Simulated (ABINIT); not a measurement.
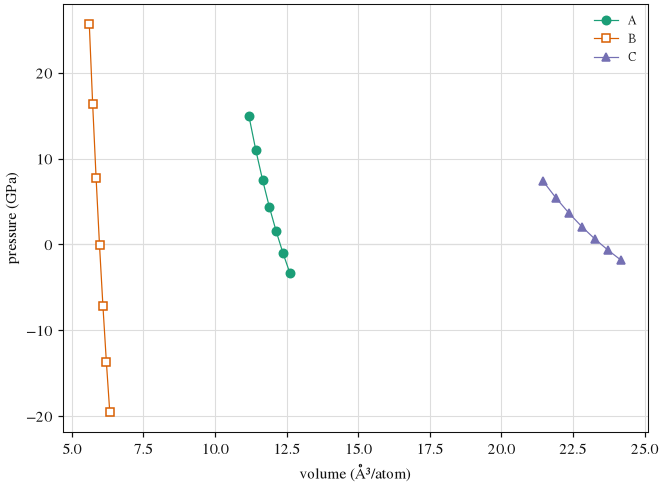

The plot gives the computed pressure against volume, with one curve for each compound, for AlAs, BN and ZnO (all in space group P6_3mc (No. 186)). The labels are replaced by letters.

How it was computed, with ABINIT 10.8.3: plane-wave DFT, no spin polarisation; energies at scaled volumes of the given cell, shape and fractions fixed, counted from the fit's minimum, third-order Birch-Murnaghan fit. Level: PBE.

```tsv
setting	value
occupations	Fermi–Dirac
smearing width	0.05 eV
potentials	JTH PAW PBE v2.0
```

> Which letter stands for which compound?

A: ZnO; B: BN; C: AlAs.

Limits of the calculation: pressures at fixed basis lie under the slope of the energies; shape and atomic fractions are frozen while scaling, which makes layered, chain and framework solids too stiff.

Run times: 3 timed runs behind this (PBE equation of state; inputs of 4 atoms) took 4.1 to 8.5 min of wall time each, on one thread of various AMD EPYC, Arm Neoverse and Intel Xeon processors. Launch command: `abinit run.abi > log 2>&1`. The hosts were shared with other jobs.
